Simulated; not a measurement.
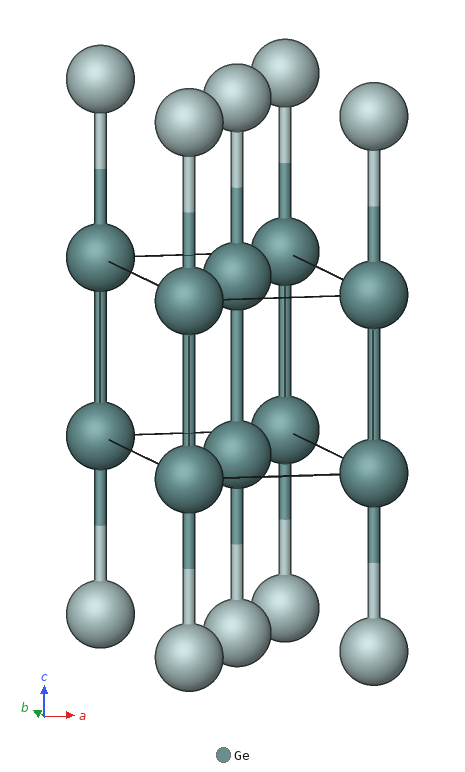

An orthographic ball-and-stick view of the structure, slightly off an axis. Thin lines show the conventional unit cell, with boundary atoms drawn in all their periodic places. The first bonded neighbours in the surrounding cells are also shown, in fainter colours.

Ge, space group Cmmm (No. 65), a = 2.93 Å, b = 5.46 Å, c = 2.77 Å, α = 90.00°, β = 90.00°, γ = 90.00°.

Computational set-up: unnamed code, DFT PBEsol, scalar-relativistic, plane waves, PAW, a kinetic-energy cutoff of 420 eV, k-points about 0.13 Å⁻¹ apart, Gaussian smearing of 0.15 eV, no spin polarisation.

What is the electronic character?

Answer. No gap: in this calculation bands cross the Fermi level.

What is the pressure at this volume?

Answer. The computed pressure is -9.3 GPa (stretched: it would shrink). The stress isn't hydrostatic: its largest component is 10.4 GPa in size.

The initial geometry was a structure listed in the Materials Project. The cell was then strained or its atoms displaced on purpose. An electronic-structure calculation with the program was run on it.

At this level of theory the run's own cell isn't at rest (stretched, at -9 GPa), so its distances can differ from those at equilibrium, the more so the softer the solid.

The PBEsol single point behind this took 15 s (wall time) on one thread of Intel Xeon Platinum 8488C (Sapphire Rapids), with a peak memory of 0.58 GiB. Launch command: `dft run input.yaml --threads 1 --pin off --max-ram 2560MiB --backend cpu --events-out ev --progress --plain --runs-dir out`. The host was shared with other jobs. The program was a development build.
